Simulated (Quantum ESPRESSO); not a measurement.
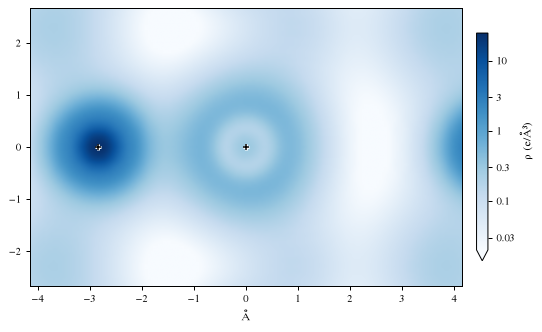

The valence pseudo-density on a plane through atoms (crosses mark nuclei in the plane).

These are results of Quantum ESPRESSO 7.5, Kohn-Sham DFT of a periodic cell, PBE, SSSP 1.3 efficiency PBE, not measurements.

Candidates:
A. TiSe₂, a = 3.54 Å, b = 3.54 Å, c = 6.00 Å, α = 90.00°, β = 90.00°, γ = 120.00°. Space group P-3m1.
B. CdTe, a = 4.63 Å, b = 4.63 Å, c = 7.60 Å, α = 90.00°, β = 90.00°, γ = 120.00°. Space group P6₃mc; a cell that goes back to a database of computed crystals (as listed there, or changed since), not necessarily the ambient phase.
C. AlGaP₂, a = 3.87 Å, b = 3.87 Å, c = 5.46 Å, α = 90.00°, β = 90.00°, γ = 90.00°. Space group P-4m2; a cell that goes back to a database of computed crystals (as listed there, or changed since), not necessarily the ambient phase; computed pressure about 2 GPa in this cell.

### Which candidate gave the map?

Candidate B: CdTe on the (11̄0) plane of the conventional cell, which holds Te and Cd. Cd–Te (2.85 Å): ρ is about 0.33 e/Å³ halfway.

Time and hardware: 3 timed runs behind this (PBE single point; inputs of 3 to 4 atoms) took 71 s to 3 min of wall time each, on one thread of Arm Neoverse V1. The hosts were shared with other jobs, which can slow a run.
